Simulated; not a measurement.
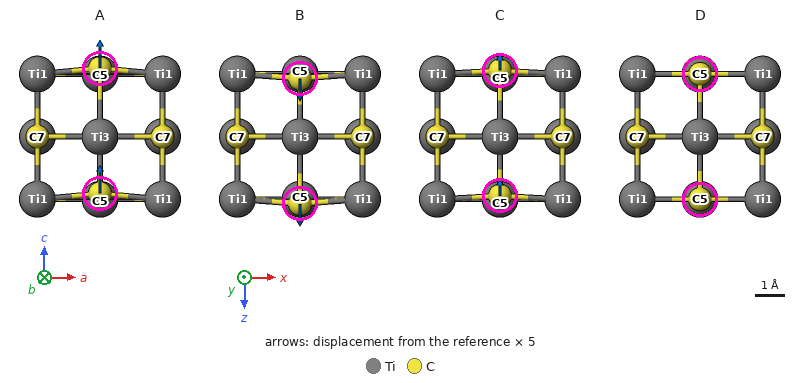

A crystal of TiC (Fm-3m): a C atom (one in each cell of 8 atoms) is moved along Cartesian [0 0 1], all else fixed. Style: ball-and-stick. Shown: the cell of the calculation, along the b axis. The ringed atoms are those of the scanned coordinate. Blue arrows: displacements from the reference.

The calculation used DFT PBE, scalar-relativistic, plane waves, PAW. (plane-wave cutoff 420 eV; k-point mesh 14 × 14 × 14; occupations gaussian; smearing width 0.15 eV; no spin polarisation). Energies (free energies at the smearing named) are counted from the relaxed crystal.

Order these geometries by energy, lowest first.

Answer. Lowest first: D (the displacement 0.00 Å, 0.0 meV/cell), C (the displacement −0.12 Å, 87.7 meV/cell), B (the displacement 0.16 Å, 158.1 meV/cell), A (the displacement −0.20 Å, 251.3 meV/cell). Over the whole scan: the lowest computed point lies at the displacement 0.00 Å (0.0 meV/cell). A fit over the points gives a curvature at zero of about 12 eV/Å². At the highest point the shortest interatomic distance is 1.97 Å, against 2.17 Å in the reference. The distortion takes the space group from Fm-3m to P4mm.

Time and hardware: 6 of the runs behind this (PBE single point; inputs of 8 atoms) took 10 to 43 s of wall time each (median 32 s), on one thread of Intel Xeon 6975P-C (Granite Rapids). The hosts were shared, so the times are rough. The program was a development build.
